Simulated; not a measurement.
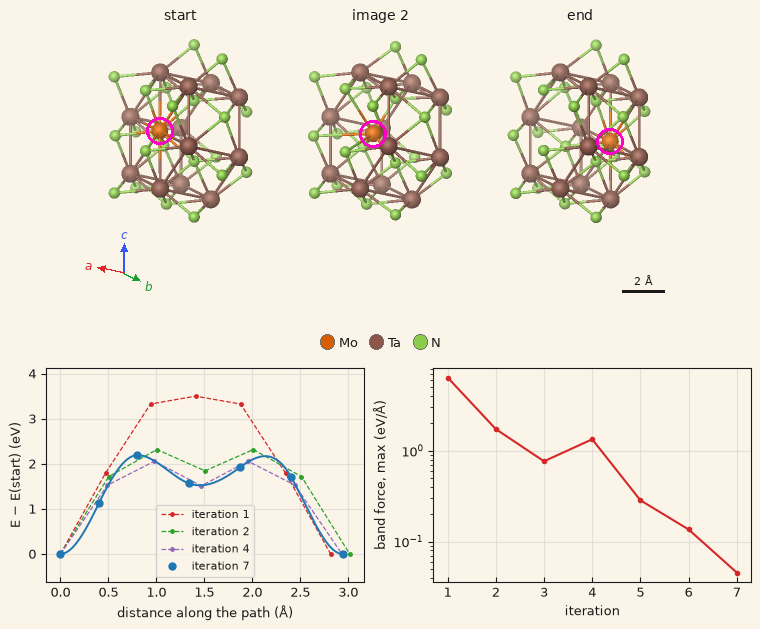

A nudged-elastic-band calculation for a defect cell of composition Ta6MoN8 (15 atoms in the cell). Images are numbered from 0 (start) to 6 (end). The plot follows the band through its iterations. Style: ball-and-stick. Shown: the atoms within 4.4 Å of the middle of the path, from a free direction. The moving atom is ringed, with any periodic copies. Bonds to atoms that aren't drawn are left out.

The calculation used an electronic-structure code, DFT PBE, scalar-relativistic, plane waves, PAW. Set-up: plane-wave cutoff 420 eV; k-point mesh 4 × 5 × 5; Gaussian smearing 0.1 eV; 5 movable images; climbing image.

> Did the band converge, and can the barrier be trusted?

The run is converged, with reservations. The band converged in 7 iterations. The largest component of the band force went from 6.4 to 0.046 eV/Å. The climbing image converged on the top of the path. Its curvatures weren't checked. The first iteration put the highest image at 3.50 eV. The two ends have the same energy, and the highest point, image 2, lies 2.19 eV above the start. The profile has 2 maxima (images 2, 4) with a dip at image 3 (+1.57 eV), so the process runs in steps.

Limits of the set-up: the periodic images lie only 5.8 Å apart, so the values are limited by the cell's size.

Cost: 19 min on 4 threads of Arm Neoverse V2, with other jobs on the host, peak memory 2.9 GiB.
